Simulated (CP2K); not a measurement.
**A series of single points on BeSe**

System: BeSe (2 atoms in the cell).
Method: Kohn-Sham DFT of a periodic cell, LDA, GTH-PADE with UZH-TZVP basis, no spin polarisation (CP2K 2026.2).

The 6 runs differ only in the geometry, by an even scaling of the cell at fixed fractional positions. The structure derives from an entry of the Crystallography Open Database.

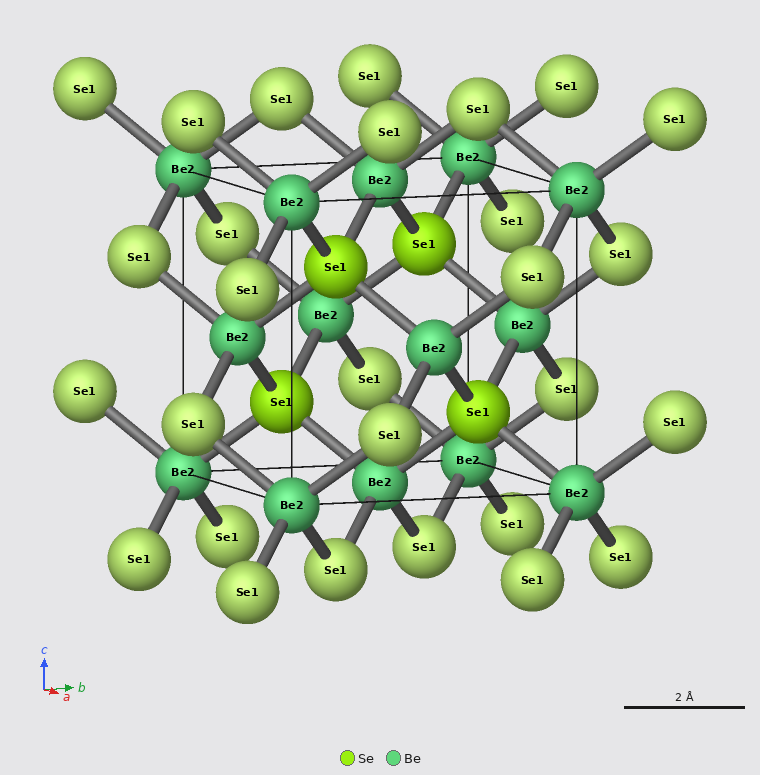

Figure 1. The structure of run 4 (ball-and-stick view of the cell 4 times as large as that of the calculation, set on its symmetry axes, seen slightly off an axis; neighbours outside the cell are drawn fainter; atoms are numbered from 1 in the order of the input).

**Input of run 4**
```
&GLOBAL
  PROJECT bese_eos
  RUN_TYPE ENERGY_FORCE
  PRINT_LEVEL LOW
&END GLOBAL
&FORCE_EVAL
  METHOD QS
  STRESS_TENSOR ANALYTICAL
  &DFT
    BASIS_SET_FILE_NAME BASIS_MOLOPT_UZH
    POTENTIAL_FILE_NAME GTH_POTENTIALS
    WFN_RESTART_FILE_NAME previous-RESTART.kp
    &MGRID
      CUTOFF 850
      REL_CUTOFF 60
      NGRIDS 4
    &END MGRID
    &QS
      METHOD GPW
      EPS_DEFAULT 1.0E-9
    &END QS
    &KPOINTS
      SCHEME MONKHORST-PACK 9 9 9
      GAMMA_CENTERED T
      SYMMETRY T
      SYMMETRY_BACKEND SPGLIB
    &END KPOINTS
    &SCF
      SCF_GUESS RESTART
      EPS_SCF 1.0E-6
      MAX_SCF 100
      ADDED_MOS 10
      CHOLESKY OFF
      EPS_EIGVAL 1.0E-7
      &DIAGONALIZATION ON
        ALGORITHM STANDARD
      &END DIAGONALIZATION
      &MIXING ON
        METHOD BROYDEN_MIXING
        ALPHA 0.4
        BETA 1.5
        NBUFFER 8
      &END MIXING
      &SMEAR ON
        METHOD FERMI_DIRAC
        ELECTRONIC_TEMPERATURE 580.23
      &END SMEAR
    &END SCF
    &XC
      &XC_FUNCTIONAL
        &LDA_X
        &END LDA_X
        &LDA_C_PW
        &END LDA_C_PW
      &END XC_FUNCTIONAL
    &END XC
    &PRINT
      &KPOINTS ON
      &END KPOINTS
      &MULLIKEN ON
      &END MULLIKEN
      &MO ON
        ENERGIES T
        OCCUPATION_NUMBERS T
        &EACH
          QS_SCF 0
        &END EACH
        ADD_LAST NUMERIC
      &END MO
    &END PRINT
  &END DFT
  &SUBSYS
    &CELL
      A 3.6087740022 0.0000000000 0.0000000000
      B 1.8043870011 3.1252899625 0.0000000000
      C 1.8043870011 1.0417633208 2.9465516342
      PERIODIC XYZ
    &END CELL
    &COORD
      SCALED
      Se  0.7500000000 0.7500000000 0.7500000000
      Be  0.0000000000 0.0000000000 0.0000000000
    &END COORD
    &KIND Se
      BASIS_SET TZVP-MOLOPT-PBE-GTH-q6
      POTENTIAL GTH-PADE-q6
    &END KIND
    &KIND Be
      BASIS_SET TZVP-MOLOPT-PBE-GTH-q4
      POTENTIAL GTH-PADE-q4
    &END KIND
    &PRINT
      &ATOMIC_COORDINATES ON
      &END ATOMIC_COORDINATES
      &CELL ON
      &END CELL
      &SYMMETRY ON
      &END SYMMETRY
    &END PRINT
  &END SUBSYS
  &PRINT
    &FORCES ON
    &END FORCES
    &STRESS_TENSOR ON
    &END STRESS_TENSOR
  &END PRINT
&END FORCE_EVAL
```

Command:
```bash
OMP_NUM_THREADS=1 cp2k.psmp -i bese_eos.inp -o bese_eos.out
```

Lattice vectors (Å) and fractional positions of run 4:
```
   3.608774    0.000000    0.000000
   1.804387    3.125290    0.000000
   1.804387    1.041763    2.946552
Se  0.750000  0.750000  0.750000
Be  0.000000  0.000000  0.000000
```

Run 5 differs from it as follows:
```diff
-      A 3.6087740022 0.0000000000 0.0000000000
-      B 1.8043870011 3.1252899625 0.0000000000
-      C 1.8043870011 1.0417633208 2.9465516342
+      A 3.6322082562 0.0000000000 0.0000000000
+      B 1.8161041281 3.1455846218 0.0000000000
+      C 1.8161041281 1.0485282072 2.9656856225
```

**Results, with one run withheld**

```tsv
run	volume per atom (Å³)	free energy per atom, from the lowest run given (meV)	pressure (GPa)	gap on the mesh (eV)
1	15.313	35.32	8.61	3.18
2	15.639	20.18	6.31	3.24
3	15.965	9.52	4.21	3.30
4	16.616	0.00	0.58	3.40
5	16.942	?	?	?
6	17.268	3.97	−2.43	3.49
```

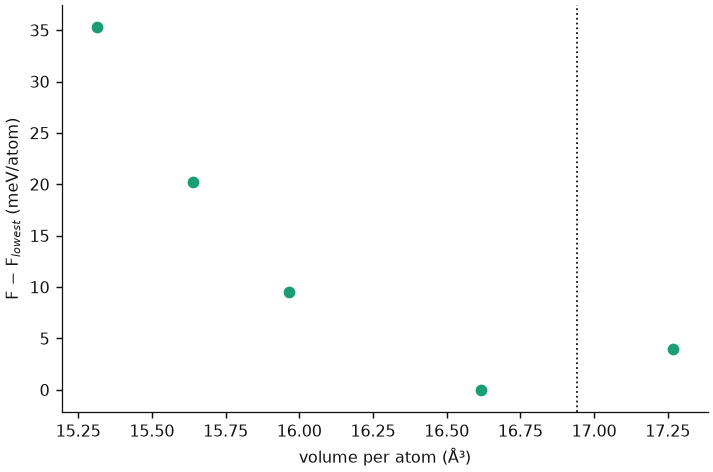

Figure 2. Free energy per atom of the runs given; the dotted line marks run 5.

Estimate the energy of run 5 from the others.

A cubic polynomial in V^(−2/3) (the Birch–Murnaghan form), fitted to the 5 runs given, misses them by under 0.01 meV per atom. With x = V^(−2/3) − 0.15661 Å⁻², it reads F = 5.5854 + 3085.4 x + 4.0959e+05 x² − 3.0881e+05 x³ (meV per atom). At run 5 it gives 0.45 meV per atom, and the run itself gives 0.47. The slope of the fit gives a pressure −dF/dV of −1.00 GPa there, and the run prints −0.99 GPa. The fit has its minimum at 16.733 Å³ per atom, where V d²F/dV² gives 82.1 GPa: the bulk modulus at this level, since symmetry fixes the shape and the positions. The gap on the mesh goes, without turning, from 3.18 eV in run 1 to 3.49 eV in run 6; run 5 has 3.45 eV. These are gaps of this functional on this mesh, which can miss the band edges; they aren't the measured gap.

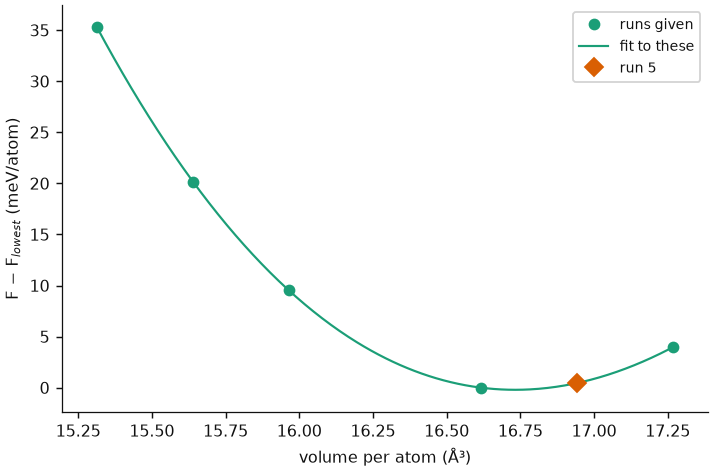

Figure 3. The fit and the withheld run.

**Some lines of the output (run 5)**
```
[...]
 MO| Band gap:            0.196978 a.u.          5.360035 eV
 MO| Band gap:            0.228487 a.u.          6.217456 eV
 MO| Band gap:            0.239063 a.u.          6.505233 eV
 MO| Band gap:            0.230844 a.u.          6.281582 eV
 MO| Band gap:            0.225073 a.u.          6.124546 eV
 MO| Band gap:            0.236572 a.u.          6.437451 eV
 MO| Band gap:            0.240735 a.u.          6.550726 eV
 MO| Band gap:            0.244009 a.u.          6.639831 eV
 MO| Band gap:            0.225411 a.u.          6.133751 eV
 MO| Band gap:            0.217273 a.u.          5.912291 eV
 MO| Band gap:            0.249494 a.u.          6.789068 eV
 MO| Band gap:            0.246056 a.u.          6.695536 eV
 MO| Band gap:            0.270637 a.u.          7.364405 eV
 MO| Band gap:            0.287933 a.u.          7.835059 eV
```

Time and hardware: 6 timed runs behind this (LDA single point; inputs of 2 atoms) took 10 to 11 s of wall time each (median 11 s), on one thread of Arm Neoverse V2. The hosts were shared with other jobs, which can slow a run.
